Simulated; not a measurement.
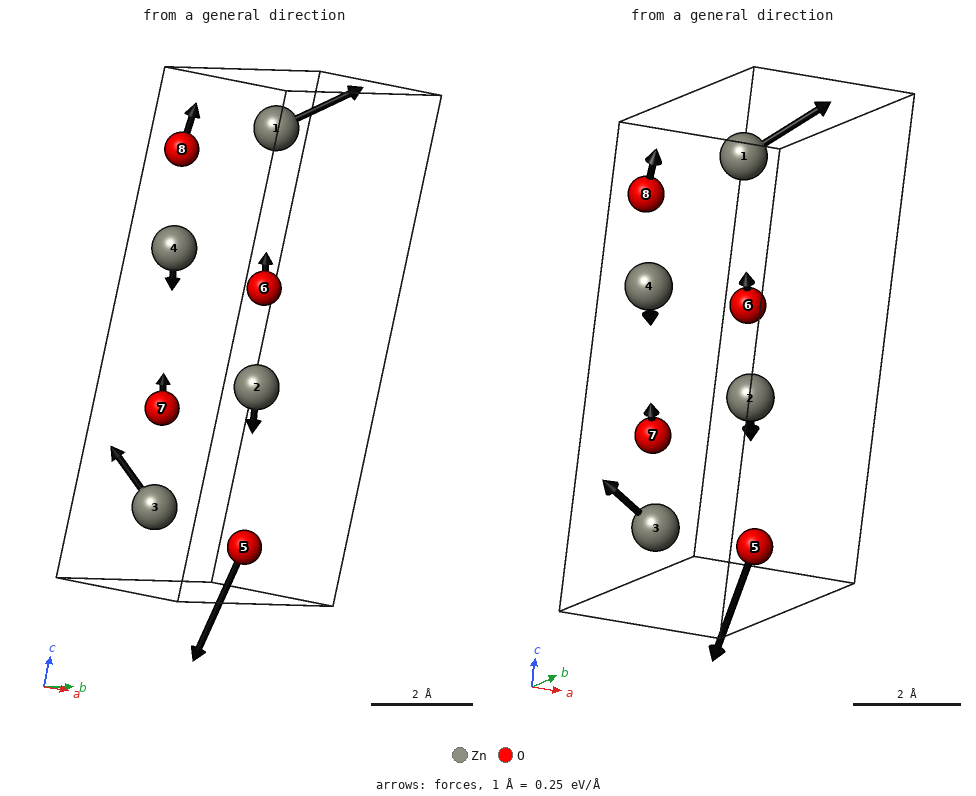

Drawn in the spheres-only manner and seen from two general directions. The frame is the simulation cell; atoms at its boundary are shown with their periodic copies. The arrows are the computed forces on the atoms.

System: ZnO. The calculation used DFT PBE, scalar-relativistic, plane waves, PAW, with a cutoff energy of 420 eV, a 9×9×3 mesh of k-points, Gaussian smearing of 0.05 eV, no spin polarisation.

### Would an optimiser stop at this geometry?

No. The atoms still feel forces of up to about 0.55 eV/Å, far above a usual threshold of 0.01 to 0.03 eV/Å.

### Which atom is pushed hardest?

O5, about 0.55 eV/Å.

Origin of the cell: a measured structure from the Crystallography Open Database. The cell was then strained or its atoms displaced on purpose. The program was used for an electronic-structure calculation on it.

Time and hardware: the PBE single point behind this (8 atoms in its input) took 12 s on 2 threads of Arm Neoverse V2, with a peak memory of 0.47 GiB. The host was shared, and the program was a development build.
